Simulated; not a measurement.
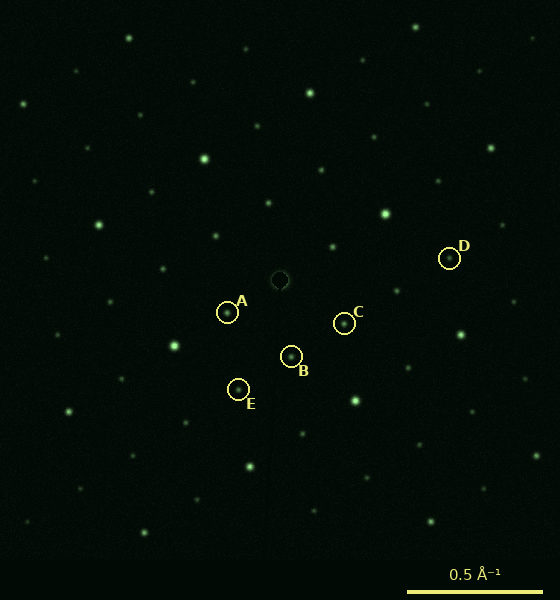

Kinematic zone-axis pattern, calculated for 300 keV electrons with B = 0.8 Å². The zone axis points towards the electron source and the pattern is seen from the source side.

TaGa₃, space group I4/mmm (No. 139), a = 3.79 Å, c = 8.68 Å. Structure: the geometry relaxed with the program, DFT, PAW plane waves, r2scan.

Spot A is indexed 0 0 -2 and spot B 0 1 -1.

What are the indices of the remaining marked spots?

C = −A + B = 0 1 1 (d = 3.472 Å). D = −3A + B = 0 1 5 (d = 1.578 Å). E = A + B = 0 1 -3 (d = 2.299 Å).

Find the zone axis.

The cross product of A and B is parallel to [100]; every spot obeys hu + kv + lw = 0.

What are the spacings of A and B and the angle between them?

d(A) = 4.339 Å, d(B) = 3.472 Å, and the angle is 66.4°.

Run time: the run behind this (4 atoms in its input) needed 37 s of wall time on 2 threads of Intel Xeon 6975P-C (Granite Rapids), with a peak memory of 0.81 GiB. The host was shared, and the program was a development build.
